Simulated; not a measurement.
Run report: GeW₂₃N₃₂, single-point calculation (part 2 of 3)

GeW₂₃N₃₂ (defect cell, 56 atoms in the cell); DFT PBE, scalar-relativistic, plane waves, PAW, spin-polarised; cutoff 420 eV, 2×2×2 k-mesh, Gaussian smearing of 0.05 eV, collinear spins. The structure derives from an entry of the Crystallography Open Database.

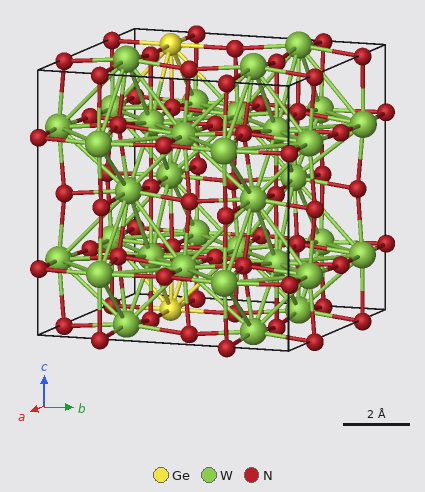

Fig. 1: The structure (ball-and-stick view of the cell of the calculation, seen slightly off an axis).

Output, continued:
```
--- Forces (eV/Å), atoms counted from 1 ---
  atom   1  Ge     0.00432757     0.03258311    -0.00842340
  atom   2  W      0.00359599    -0.01693168     0.02670677
  atom   3  W      0.01124795     0.03506653    -0.01206836
  atom   4  W      0.01101156     0.01942941    -0.01908819
  atom   5  W      0.00551361    -0.00565838    -0.00452206
  atom   6  W     -0.00991548    -0.00267840    -0.03468168
  atom   7  W     -0.01231801    -0.01252806    -0.02555443
  atom   8  W     -0.01207647    -0.00344455    -0.00764653
  atom   9  W     -0.02028181     0.01844225    -0.00668763
  atom  10  W     -0.00262919    -0.01259575    -0.01081039
  atom  11  W     -0.02108165     0.01156893     0.00185507
  atom  12  W     -0.01571167    -0.02194981     0.01230752
  atom  13  W      0.01936418     0.00005915     0.00060752
  atom  14  W     -0.01085063    -0.00481268     0.03299283
  atom  15  W     -0.00192029    -0.01212360     0.01297299
  atom  16  W      0.01013671    -0.01372291     0.00273824
  atom  17  W     -0.01470532    -0.02949001    -0.03498696
  atom  18  W     -0.01669291    -0.00271061    -0.00808670
  atom  19  W     -0.01181249    -0.00080356    -0.00111027
  atom  20  W     -0.02174205    -0.01061753     0.02405690
  atom  21  W      0.01583298     0.01516031     0.01119121
  atom  22  W      0.02307629    -0.00469459     0.00860620
  atom  23  W      0.01588039    -0.00144578     0.00021829
  atom  24  W      0.01586955     0.00657240     0.01351853
  atom  25  N     -0.00191246    -0.00414506     0.00945572
  atom  26  N      0.00728613     0.00690379     0.02142125
  atom  27  N      0.00382627    -0.00427808     0.00024555
  atom  28  N      0.00555297    -0.00747349     0.00740784
  atom  29  N     -0.00211389     0.00048670    -0.00407330
  atom  30  N      0.00927404     0.01959637    -0.01276143
  atom  31  N     -0.00154327     0.00394610    -0.00543712
  atom  32  N      0.00220154     0.01628477    -0.00079513
  atom  33  N     -0.00160584    -0.01211644     0.00795097
  atom  34  N      0.00804703     0.01933291    -0.00019405
  atom  35  N      0.00301709    -0.01972662    -0.00884338
  atom  36  N      0.00225477     0.01855775    -0.01199812
  atom  37  N     -0.00046868     0.00297937     0.00309456
  atom  38  N      0.00294462    -0.00523324    -0.00679511
  atom  39  N      0.00345549    -0.00006653     0.00522138
  atom  40  N      0.00348081    -0.00038351     0.00075051
  atom  41  N     -0.01140188    -0.00220605     0.00106789
  atom  42  N     -0.00041380    -0.00832581     0.00687715
  atom  43  N      0.00106578    -0.00208392    -0.00151147
  atom  44  N      0.00520571    -0.00149272     0.00797278
  atom  45  N     -0.00183446    -0.00399787    -0.00038780
  atom  46  N      0.00104738     0.00119196    -0.00829378
  atom  47  N      0.00328765    -0.00123184     0.00187282
  atom  48  N      0.00040005     0.00328906    -0.00005611
  atom  49  N      0.00324673    -0.00786192     0.00923728
  atom  50  N      0.00453063     0.01341875     0.00060278
  atom  51  N     -0.00058836    -0.00763536    -0.00170422
  atom  52  N      0.00921788     0.01372020    -0.00346630
  atom  53  N     -0.00494713     0.00163502     0.00733751
  atom  54  N     -0.01010481    -0.00843438     0.00135708
  atom  55  N     -0.00195862    -0.00042446     0.00281330
  atom  56  N     -0.00463819    -0.00687349    -0.00251999
  max |Σ_I F_I| component: 7.00e-5 eV/Å
--- Band table (eV; the first three rows and the last of 16) ---
  k-point 0 ↑: bands = ["-55.6819", "-55.6369", "-55.6254", "-55.6116", "-55.5995", "-55.5707", "-55.5632", "-55.5606", "-55.5466", "-55.5389", ... 95 levels left out ..., "3.2526", "3.3247", "3.3640", "3.3909", "3.5876", "3.6110", "3.6481", "3.6976", "3.7422", "4.0815", "4.0944", "4.1383", "4.1530", "4.1879", "4.3676", "4.5957", "4.6114", "4.9654", "5.0625", "5.1014", "5.2048", "5.2736", "5.2909", "5.3146", "8.3991", "9.3349", "9.4194", "9.7550", "9.9510",
      "10.0014", "10.0216", "10.0802", "10.1629", "10.5905", "10.6811", "10.8360", "11.1216", "11.1976", "11.7250", "11.8239", "11.9312", "11.9509", "12.1038", "12.1561", "12.1837", "12.1963", "12.2562", "12.3038", "12.3314", "12.3344", "12.3943", "12.4112", "12.4276", "12.4413", "12.4820", "12.4951", "12.5540", "12.5580", "12.5804", "12.6509", "12.6635", "12.6964", "12.7275", "12.7401", "12.7790", "12.8130", "12.8317", "12.8778", "12.9180",
      "12.9922", "13.1173", "13.3291", "13.3808", "13.4351", "13.6083", "13.6583", "13.7532", "13.7986", "13.8542", "13.8652", "13.9099", "14.0131", "14.0295", "14.2595", "14.3142", "14.3510", "14.4855", "14.5070", "14.6577", "14.7227", "14.7472", "14.7911", "14.8979", "15.0046", "15.0709", "15.1662", "15.2434", "15.5992", "15.7247", "15.8589", "15.9332", "16.0410", "16.0767", "16.1330", "16.1909", "16.2079", "16.3062", "16.3538", "16.3721",
      "16.4451", "16.5683", "16.6448", "16.6782", "16.6880", "16.7034", "16.7269", "16.7466", "16.7958", "17.2496", "17.3794", "17.8443", "17.8796", "17.9396", "18.0857", "18.2363", "18.3844", "18.4478", "18.4763", "18.4941", "18.5088", "18.5367", "18.5416", "18.6026", "18.6610", "18.6795", "18.8186", "18.8638", "18.8918", "18.9940", "19.0128", "19.1056", "19.1314", "19.2483", "19.5547", "19.7417", "20.1581", "20.4128", "20.5125", "20.5209",
      "20.6000", "20.6426", "20.7370", "20.8006", "20.9007", "20.9813", "21.0483", "21.1157", "21.1431", "21.3100", "21.3648", "21.3828", "21.4040", "21.5051", "21.5616", "21.6698", "21.7629", "21.7915", "21.8442", "21.9505", "21.9643", "21.9950", "22.0372", "22.0532", "22.0995", "22.1438", "22.1893", "22.2586", "22.2717", "22.2908", "22.3876", "22.4146", "22.4656", "22.5300", "22.5445", "22.6050", "22.6504", "22.7215", "22.7803", "22.7952",
      "22.8349", "22.8803", "22.9124", "22.9539", "23.0076", "23.0334", "23.1243", "23.2476", "23.3011", "23.3394", "23.3993"]
  k-point 1 ↑: bands = ["-55.6816", "-55.6369", "-55.6239", "-55.6141", "-55.5996", "-55.5694", "-55.5634", "-55.5606", "-55.5463", "-55.5409", ... 95 levels left out ..., "2.9049", "3.0445", "3.6046", "3.6501", "3.6919", "3.7178", "3.8424", "3.8540", "3.8874", "3.9351", "3.9545", "3.9827", "4.1008", "4.4157", "4.4379", "4.6408", "4.6446", "4.6803", "4.7949", "4.8245", "4.8430", "4.8462", "5.2386", "5.2586", "8.8745", "9.6584", "9.6925", "9.7325", "9.7707",
      "9.9729", "10.3977", "10.4488", "10.5075", "10.5908", "10.8113", "10.8446", "11.0337", "11.1648", "11.6583", "11.7017", "11.7468", "11.8603", "11.8869", "11.9284", "12.1350", "12.1774", "12.2085", "12.2649", "12.2791", "12.3166", "12.3746", "12.4559", "12.4855", "12.5427", "12.6201", "12.6379", "12.6672", "12.6834", "12.7065", "12.7928", "12.8809", "12.9284", "12.9400", "12.9864", "13.0353", "13.0830", "13.1956", "13.2931", "13.3928",
      "13.4398", "13.5895", "13.6326", "13.6741", "13.6963", "13.7402", "13.7623", "13.8250", "13.8543", "13.8682", "13.9958", "14.0668", "14.1003", "14.1125", "14.1537", "14.1719", "14.2261", "14.3405", "14.4293", "14.4943", "14.5141", "14.5245", "14.5857", "14.5928", "14.6905", "14.7717", "14.8500", "14.8953", "14.9693", "15.0104", "15.1006", "15.3247", "15.3679", "15.3957", "15.4800", "16.0542", "16.1132", "16.1615", "16.2750", "16.3297",
      "16.3707", "16.8179", "16.8396", "16.8555", "16.9132", "16.9492", "17.0129", "17.0278", "17.1326", "17.2761", "17.3059", "17.3655", "17.4106", "17.6262", "17.7532", "17.7728", "17.7931", "17.8820", "17.9061", "17.9781", "18.0013", "18.3772", "18.5166", "18.5952", "18.8140", "18.8812", "18.9055", "18.9857", "19.0439", "19.2460", "19.3215", "19.3610", "19.4947", "19.7643", "19.8237", "19.8424", "20.1270", "20.3008", "20.3864", "20.4440",
      "20.4706", "20.4956", "20.5515", "20.6059", "20.7596", "20.8417", "20.9387", "20.9937", "21.2103", "21.2580", "21.3085", "21.3212", "21.4124", "21.4888", "21.5573", "21.5852", "21.6947", "21.7230", "21.7474", "21.8382", "21.8469", "21.9154", "21.9591", "21.9648", "21.9953", "22.0536", "22.0637", "22.1736", "22.2112", "22.2656", "22.2942", "22.3085", "22.4145", "22.4616", "22.4827", "22.4953", "22.5665", "22.6491", "22.7251", "22.7899",
      "22.8920", "22.9501", "23.0074", "23.1869", "23.2534", "23.3240", "23.3846", "23.4420", "23.5020", "23.5533", "23.5747"]
  k-point 2 ↑: bands = ["-55.6810", "-55.6379", "-55.6272", "-55.6115", "-55.5965", "-55.5737", "-55.5637", "-55.5614", "-55.5404", "-55.5383", ... 95 levels left out ..., "2.9231", "3.0440", "3.5830", "3.6574", "3.6704", "3.6973", "3.7050", "3.7877", "3.8391", "3.8781", "3.9967", "4.0064", "4.0545", "4.1243", "4.6238", "4.6690", "4.6782", "4.7020", "4.7961", "4.8381", "4.8481", "5.1042", "5.2063", "5.2656", "8.7283", "9.6465", "9.6750", "9.7986", "10.1949",
      "10.3154", "10.3644", "10.3795", "10.4842", "10.5911", "10.8971", "10.9675", "11.0774", "11.1612", "11.3634", "11.6369", "11.7374", "11.8651", "11.9201", "12.0179", "12.1190", "12.1911", "12.2161", "12.2471", "12.2929", "12.3717", "12.3962", "12.4371", "12.4730", "12.5032", "12.5378", "12.5672", "12.6117", "12.7101", "12.7394", "12.7903", "12.8406", "12.8750", "12.9316", "12.9489", "12.9729", "13.0991", "13.1430", "13.2263", "13.2449",
      "13.4329", "13.4598", "13.5156", "13.5411", "13.6033", "13.6518", "13.7053", "13.7617", "13.7965", "13.8504", "13.9624", "14.0361", "14.0558", "14.0642", "14.0794", "14.1155", "14.2254", "14.2776", "14.3460", "14.4443", "14.5055", "14.5236", "14.5973", "14.7180", "14.7945", "14.8401", "14.9075", "14.9702", "15.0746", "15.1281", "15.1960", "15.4059", "15.4480", "15.4935", "15.5723", "15.9334", "16.0214", "16.0730", "16.1956", "16.3011",
      "16.4484", "16.8055", "16.9107", "16.9447", "17.0357", "17.0523", "17.1067", "17.2227", "17.2991", "17.3569", "17.4202", "17.4406", "17.4652", "17.5035", "17.6993", "17.7619", "17.8663", "17.9125", "17.9185", "17.9649", "18.0343", "18.2474", "18.3820", "18.6007", "18.6546", "18.7592", "18.9683", "19.0405", "19.0946", "19.1352", "19.1912", "19.2011", "19.3880", "19.4111", "19.8283", "19.8728", "19.8847", "20.0934", "20.1105", "20.5057",
      "20.6606", "20.7451", "20.7683", "20.8323", "20.9162", "20.9448", "21.0601", "21.1429", "21.1936", "21.3407", "21.4026", "21.4602", "21.4863", "21.5308", "21.6298", "21.6492", "21.6660", "21.6841", "21.7677", "21.7940", "21.8321", "21.9026", "21.9258", "21.9941", "22.0337", "22.1041", "22.1215", "22.1704", "22.2348", "22.3273", "22.3686", "22.3866", "22.4273", "22.4780", "22.5017", "22.5390", "22.5993", "22.6336", "22.6987", "22.7783",
      "22.9390", "22.9513", "22.9985", "23.1262", "23.2869", "23.3557", "23.3820", "23.4953", "23.5388", "23.6321", "23.6947"]
  k-point 7 ↓: bands = ["-55.6808", "-55.6362", "-55.6273", "-55.6136", "-55.5967", "-55.5712", "-55.5643", "-55.5637", "-55.5403", "-55.5394", ... 95 levels left out ..., "3.5889", "3.6067", "3.6297", "3.6422", "3.6986", "3.7155", "3.7292", "3.8388", "4.1975", "4.2107", "4.2282", "4.2405", "4.2997", "4.3014", "4.3295", "4.3558", "4.3691", "4.3871", "4.3889", "4.3988", "4.4036", "4.4217", "4.4333", "5.0651", "9.4056", "10.1741", "10.6240", "10.6647", "10.6655",
      "10.7686", "10.8355", "10.9522", "11.0170", "11.0551", "11.1088", "11.1198", "11.1915", "11.2608", "11.2835", "11.3865", "11.4257", "11.5106", "11.7200", "11.9004", "12.0064", "12.0731", "12.1477", "12.2393", "12.2650", "12.3795", "12.5226", "12.5517", "12.5688", "12.6340", "12.7564", "12.8295", "12.9356", "13.0012", "13.0131", "13.0447", "13.1119", "13.1924", "13.2129", "13.2699", "13.3110", "13.3281", "13.4035", "13.4153", "13.4547",
      "13.5027", "13.5384", "13.5770", "13.6500", "13.6893", "13.7204", "13.7755", "13.7975", "13.8567", "13.8793", "13.8989", "13.9427", "13.9661", "13.9729", "14.0118", "14.0462", "14.0852", "14.1160", "14.1200", "14.1954", "14.2386", "14.2805", "14.3095", "14.3478", "14.3718", "14.4202", "14.4488", "14.4898", "14.5634", "14.5975", "14.6274", "14.6635", "14.6957", "15.3478", "15.5112", "16.4147", "16.4263", "16.5107", "16.5277", "16.5866",
      "16.6188", "16.6348", "16.6576", "16.6748", "16.6966", "16.7290", "16.7601", "16.7745", "16.8198", "17.0086", "17.0519", "17.1154", "17.1571", "17.2569", "17.4241", "17.4771", "17.4854", "17.5669", "17.6440", "17.6805", "17.6969", "17.7405", "17.8750", "17.8990", "17.9694", "18.0488", "18.0802", "18.1276", "18.1785", "18.1980", "18.2538", "18.2816", "18.4343", "19.2828", "19.5200", "20.7135", "20.7470", "20.8026", "20.8358", "20.8882",
      "20.9502", "21.0368", "21.0569", "21.1524", "21.1644", "21.2276", "21.2483", "21.2628", "21.2990", "21.3090", "21.3530", "21.4027", "21.4512", "21.5242", "21.5306", "21.5933", "21.6259", "21.6591", "21.7316", "21.9473", "21.9747", "22.0000", "22.0289", "22.0448", "22.1461", "22.1655", "22.2520", "22.2897", "22.3381", "22.3541", "22.5230", "22.6286", "22.7332", "22.7654", "22.8434", "22.8665", "22.9183", "23.0070", "23.0427", "23.0571",
      "23.1360", "23.7279", "23.7641", "23.8820", "23.9029", "24.0425", "24.0973", "24.1896", "24.3502", "24.4147", "24.4235"]
--- Löwdin populations: 56 sites ---
  site symbol       q [e]    m [muB]
     0     Ge     12.9493    -0.0000
     1      W     13.0052     0.0000
     2      W     12.9906     0.0000
     3      W     12.9826     0.0000
     4      W     12.9858     0.0000
     5      W     12.9806     0.0000
     6      W     12.9973     0.0000
     7      W     12.9887    -0.0000
     8      W     12.9898    -0.0000
     9      W     12.9725    -0.0000
    10      W     12.9923     0.0000
    11      W     12.9844     0.0000
    12      W     12.9671    -0.0000
    13      W     12.9925    -0.0000
    14      W     12.9956    -0.0000
    15      W     12.9997     0.0000
    16      W     12.9875    -0.0000
    17      W     12.9824    -0.0000
    18      W     12.9747    -0.0000
    19      W     12.9913    -0.0000
    20      W     13.0044     0.0000
    21      W     13.0106     0.0000
    22      W     13.0037     0.0000
    23      W     13.0040     0.0000
    24      N      5.7343     0.0000
    25      N      5.6908     0.0000
    26      N      5.6416    -0.0000
    27      N      5.6585    -0.0000
    28      N      5.6409    -0.0000
    29      N      5.6579    -0.0000
    30      N      5.6564    -0.0000
    31      N      5.6559    -0.0000
    32      N      5.7460     0.0000
    33      N      5.6758    -0.0000
    34      N      5.6957     0.0000
    35      N      5.6954    -0.0000
    36      N      5.6953    -0.0000
    37      N      5.6961    -0.0000
    38      N      5.6958    -0.0000
    39      N      5.6972    -0.0000
    40      N      5.7339     0.0000
    41      N      5.6743    -0.0000
    42      N      5.6920    -0.0000
    43      N      5.6945     0.0000
    44      N      5.7153     0.0000
    45      N      5.7112    -0.0000
    46      N      5.6989    -0.0000
    47      N      5.7016    -0.0000
    48      N      5.6965    -0.0000
    49      N      5.6950     0.0000
    50      N      5.6920    -0.0000
    51      N      5.6983     0.0000
    52      N      5.6931     0.0000
    53      N      5.6878    -0.0000
    54      N      5.6975     0.0000
    55      N      5.6903     0.0000
  spilling = 0.004358 (of n_electrons = 496.000000)
--- Bader charges: 56 sites ---
  site symbol  charge [e]  shift [e]    m [muB]
     0     Ge      1.9467     0.0133     0.0000
     1      W      1.8677     0.0017     0.0000
     2      W      1.8871     0.0013     0.0000
     3      W      1.9292     0.0007     0.0000
     4      W      1.9015     0.0013     0.0000
     5      W      1.9316     0.0009     0.0000
     6      W      1.9177     0.0011     0.0000
     7      W      1.9263     0.0010     0.0000
     8      W      1.9753     0.0008     0.0000
     9      W      1.9779     0.0007     0.0000
    10      W      1.9404     0.0009     0.0000
    11      W      1.9579     0.0009     0.0000
    12      W      1.9417     0.0005     0.0000
    13      W      1.8995     0.0011     0.0000
    14      W      1.8998     0.0009     0.0000
    15      W      1.9010     0.0010     0.0000
    16      W      1.9795     0.0008     0.0000
    17      W      1.9778     0.0007     0.0000
    18      W      1.9887     0.0005     0.0000
    19      W      1.9522     0.0010     0.0000
    20      W      1.8970     0.0010     0.0000
    21      W      1.8896     0.0011     0.0000
    22      W      1.8947     0.0011     0.0000
    23      W      1.8987     0.0011     0.0000
    24      N     -1.6567     0.0011     0.0000
    25      N     -1.6325     0.0015     0.0000
    26      N     -1.5988     0.0014     0.0000
    27      N     -1.6109     0.0016     0.0000
    28      N     -1.5868     0.0013     0.0000
    29      N     -1.5914     0.0016     0.0000
    30      N     -1.5848     0.0016     0.0000
    31      N     -1.5867     0.0016     0.0000
    32      N     -1.4125     0.0019     0.0000
    33      N     -1.3926     0.0002     0.0000
    34      N     -1.3726     0.0013     0.0000
    35      N     -1.3977     0.0004     0.0000
    36      N     -1.3894     0.0004     0.0000
    37      N     -1.3867     0.0004     0.0000
    38      N     -1.3890     0.0005     0.0000
    39      N     -1.3873     0.0004     0.0000
    40      N     -1.3983     0.0010     0.0000
    41      N     -1.3836     0.0002     0.0000
    42      N     -1.3858     0.0004     0.0000
    43      N     -1.3846     0.0005     0.0000
    44      N     -1.3944     0.0021     0.0000
    45      N     -1.3984     0.0007     0.0000
    46      N     -1.3901     0.0005     0.0000
    47      N     -1.3879     0.0005     0.0000
    48      N     -1.4041     0.0005     0.0000
    49      N     -1.3985     0.0006     0.0000
    50      N     -1.4026     0.0004     0.0000
    51      N     -1.4007     0.0006     0.0000
    52      N     -1.3913     0.0003     0.0000
    53      N     -1.3924     0.0002     0.0000
    54      N     -1.3943     0.0003     0.0000
    55      N     -1.3962     0.0002     0.0000
  estimated error of the sums over rays = 6.5e-4 e
```

The run behind this (56 atoms in its input) needed 4.9 min of wall time on 8 threads of Arm Neoverse N1, with a peak memory of 6.4 GiB. The command was `dft run input.yaml --threads 8 --pin off --max-ram 16384MiB --backend cpu --events-out ev --progress --plain --runs-dir out`. The host was shared with other jobs. The program was a development build.
